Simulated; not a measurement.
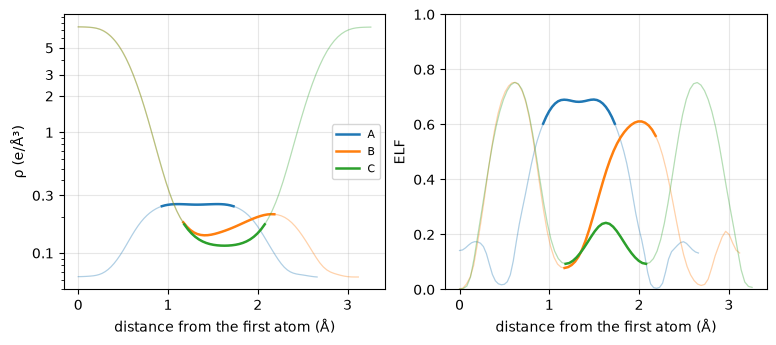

Figure. ScAl2. Valence pseudo-density and electron localisation function along straight lines between neighbouring atoms. Thin, pale parts lie inside the atomic spheres.

Space group Fd-3m; a cell that goes back to a database of computed crystals (as listed there, or changed since), not necessarily the ambient phase.

Theory: DFT PBEsol, scalar-relativistic, plane waves, PAW.

In a PAW calculation such maps are meaningful between the atoms, not at the nuclei.

```xyz
24
Lattice="7.5268 0.0000 0.0000 0.0000 7.5268 0.0000 0.0000 0.0000 7.5268" Properties=species:S:1:pos:R:3 pbc="T T T"
Sc    0.0000    0.0000    0.0000
Sc    3.7634    3.7634    0.0000
Sc    3.7634    0.0000    3.7634
Sc    0.0000    3.7634    3.7634
Sc    1.8817    1.8817    1.8817
Sc    5.6451    5.6451    1.8817
Sc    5.6451    1.8817    5.6451
Sc    1.8817    5.6451    5.6451
Al    4.7043    0.9409    0.9409
Al    0.9409    4.7043    0.9409
Al    0.9409    0.9409    4.7043
Al    4.7043    4.7043    4.7043
Al    4.7043    2.8226    2.8226
Al    0.9409    6.5860    2.8226
Al    0.9409    2.8226    6.5860
Al    4.7043    6.5860    6.5860
Al    6.5860    0.9409    2.8226
Al    2.8226    4.7043    2.8226
Al    2.8226    0.9409    6.5860
Al    6.5860    4.7043    6.5860
Al    6.5860    2.8226    0.9409
Al    2.8226    6.5860    0.9409
Al    2.8226    2.8226    4.7043
Al    6.5860    6.5860    4.7043
```

**Which curve belongs to which contact (Al–Al, Sc–Al and Sc–Sc)? The first atom named is at distance zero.**

Curve A: Al–Al (2.66 Å): the density is about 0.25 e/Å³ at the midpoint; the ELF peaks at about 0.70 between the atoms. Curve B: Sc–Al (3.12 Å): ρ at the midpoint is about 0.15 e/Å³; the ELF peaks at about 0.60 in the valence shell of Al, 1.1 Å from its nucleus, and is about 0.35 at the midpoint. Curve C: Sc–Sc (3.26 Å): ρ at the midpoint is about 0.12 e/Å³; the ELF is about 0.25 at the midpoint (no shared electron pair shows on this line).

Timing: the PBEsol single point behind this (6 atoms in its input) needed 13 s (wall time) on one thread of AMD EPYC 7R43 (Zen 3), with a peak memory of 0.48 GiB. Launch command: `dft run input.yaml --threads 1 --pin off --max-ram 2560MiB --backend cpu --events-out ev --progress --plain --runs-dir out`. The host was shared, and the program was a development build.
